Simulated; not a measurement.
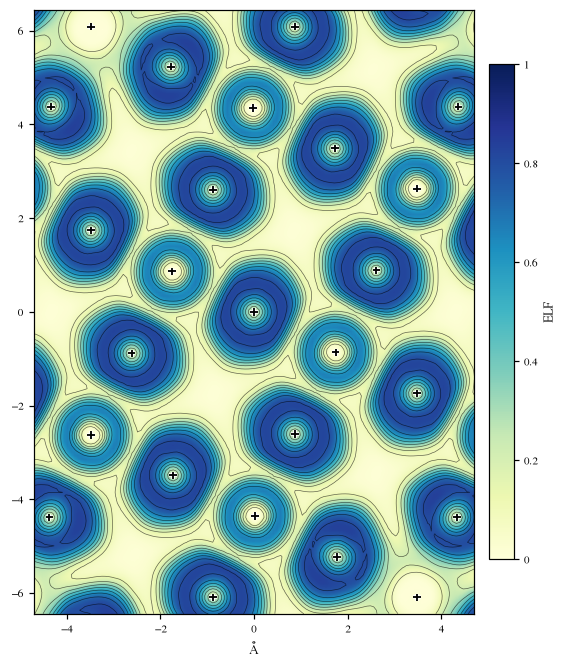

The electron localisation function on a plane through atoms (crosses mark nuclei in the plane).

Method: DFT PBEsol, scalar-relativistic, plane waves, PAW.

Candidates:
A. Sr₇Ti₆SiO₂₁ (cell with a defect), a = 6.74 Å, b = 8.70 Å, c = 8.70 Å, α = 113.58°, β = 104.96°, γ = 104.96°. Computed without spin polarisation.
B. Sn₇CO₁₆ (cell with a defect), a = 6.74 Å, b = 6.74 Å, c = 8.00 Å, α = 114.92°, β = 114.92°, γ = 90.00°. 
C. Sr₇Ti₆GeO₂₁ (cell with a defect), a = 6.74 Å, b = 8.70 Å, c = 8.70 Å, α = 113.58°, β = 104.96°, γ = 104.96°. Computed without spin polarisation.

Question: Which system is this?

Answer: Candidate C: Sr₇Ti₆GeO₂₁ on the (101) plane of the calculation cell, which holds Ge, Ti and O. Ge–O (1.91 Å): the ELF peaks at about 0.80 in the valence shell of O, 0.6 Å from its nucleus, and is about 0.45 at the midpoint. Ti–O (1.95 Å): the ELF peaks at about 0.85 in the valence shell of O, 0.6 Å from its nucleus, and is about 0.20 at the midpoint (no localised pair shows between them).

Cost: 3 timed runs behind this (PBEsol relaxation; inputs of 24 to 35 atoms) took 27 to 37 s of wall time each, on 8 threads of Arm Neoverse V2. The hosts were shared, so the times are rough. The program was a development build.
